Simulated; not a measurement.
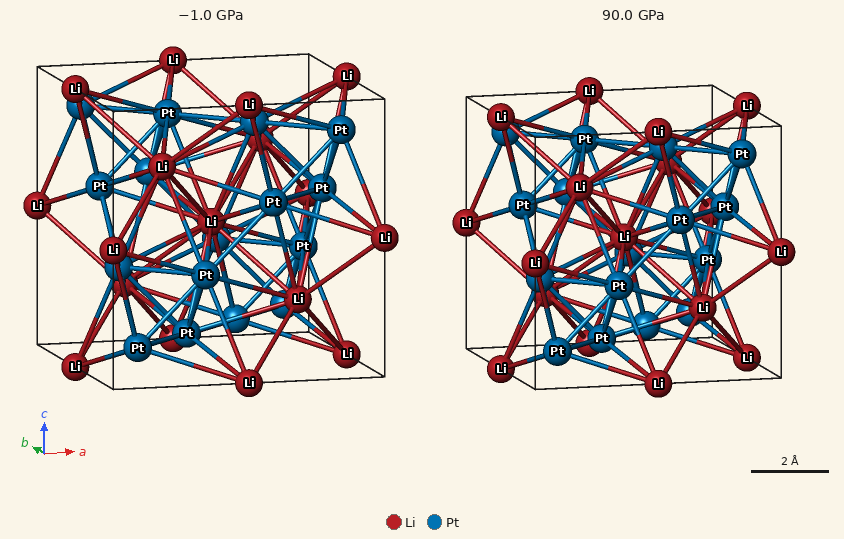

A crystal of LiPt2 (set up in Fd-3m), relaxed (cell and atoms) at several target pressures. The picture shows the first and the last member. A ball-and-stick model of the conventional cell (4 times the calculation's cell), seen slightly off an axis. Lengths and directions refer to the drawn axes.

Computed with an electronic-structure code: DFT PBEsol, scalar-relativistic, plane waves, PAW. Settings: plane-wave cutoff 420 eV; k-point mesh 8 × 8 × 8 at −1.0 to 25.0, 10 × 10 × 10 at 50.0 and 90.0 GPa; occupations gaussian; smearing width 0.1 eV; no spin polarisation; cell and atoms relaxed; force threshold 0.008 eV/Å.

```csv
pressure (GPa),volume (Å³/atom),a (Å)
−1.0,16.638,7.364
0.0,16.528,7.348
1.0,16.423,7.332
4.0,?,?
12.0,15.473,7.188
25.0,14.659,7.059
50.0,13.553,6.877
90.0,12.398,6.676
```

One row is withheld. What does the calculation give there?

Answer. Murnaghan's form V = V₀(1 + B′P/B₀)^(−1/B′), with V₀ = 16.528 Å³ from the row at zero pressure, fits the other rows with B₀ = 159 GPa and B′ = 4.29 (largest miss 0.009 Å³). At 4.0 GPa it gives 16.528 × (1 + 4.29 × 4.0/159)^(−1/4.29) = 16.138 Å³ per atom. The calculation gives 16.122 Å³/atom (a = 7.287 Å). The estimate is 0.016 Å³/atom too high. From the first member to the last: Li–Li 3.189 → 2.891 Å, Li–Pt 3.053 → 2.768 Å, Pt–Pt 2.603 → 2.360 Å.

The whole series:

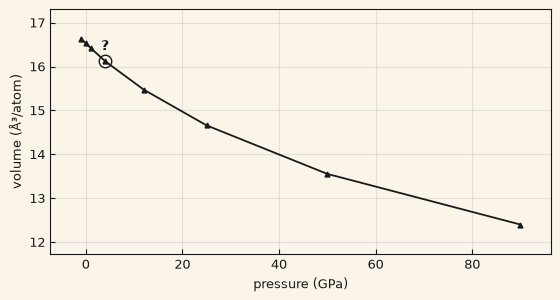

Whether another phase lies lower wasn't checked.

Timing: 8 of the runs behind this (inputs of 6 atoms) took 13 to 37 s of wall time each (median 23 s), on one thread of Arm Neoverse V2 or Intel Xeon 6975P-C (Granite Rapids). Among them: PBEsol cell relaxation, 15 s. Launch command: `dft run input.yaml --threads 1 --pin off --max-ram 2560MiB --backend cpu --events-out ev --progress --plain --runs-dir out`. The hosts were shared, so the times are rough. The program was a development build.
